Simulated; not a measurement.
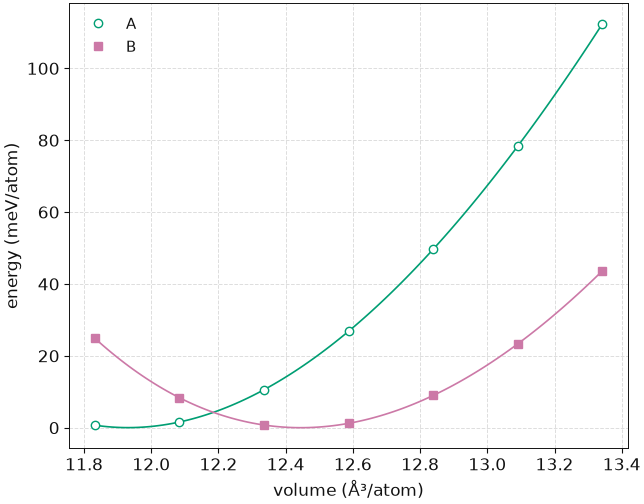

The figure compares two calculations of the energy against volume, each curve from its own zero. The first is for HfC, space group P6_3/mmc (No. 194).

The cell holds 4 atoms.

Computed with an electronic-structure code: all-electron LAPW DFT, no spin polarisation; energies at scaled volumes of the given cell, shape and fractions fixed, counted from the fit's minimum, third-order Birch-Murnaghan fit. Level: r2SCAN.

- k mesh: 9×9×5
- occupations: Fermi–Dirac
- smearing width: 0.05 eV
- potentials: all electron LAPW, scalar relativistic
- program settings: basis error eV/atom 0.002

In the second, the level changes from r2SCAN to LDA.

Which of A and B is the second calculation, and what did the change do?

A. The equilibrium volume falls from 12.45 to 11.93 Å³/atom (−4.2 %) and the bulk modulus rises from 243 to 261 GPa (+7.4 %).

For both, limits of the calculation: the atomic fractions, and in a volume scan the shape, are frozen while scaling, which makes layered, chain and framework solids too stiff.

V0 and the bulk modulus come from third-order Birch–Murnaghan fits.

Wall times with 4 atoms in the input: LDA equation of state, 91 s; r2SCAN equation of state, 1.9 min. They ran on 2 threads of AMD EPYC 7R13 (Zen 3). The times give a sense of scale, and aren't a controlled comparison. The hosts were shared, so the times are rough. The program was a development build.
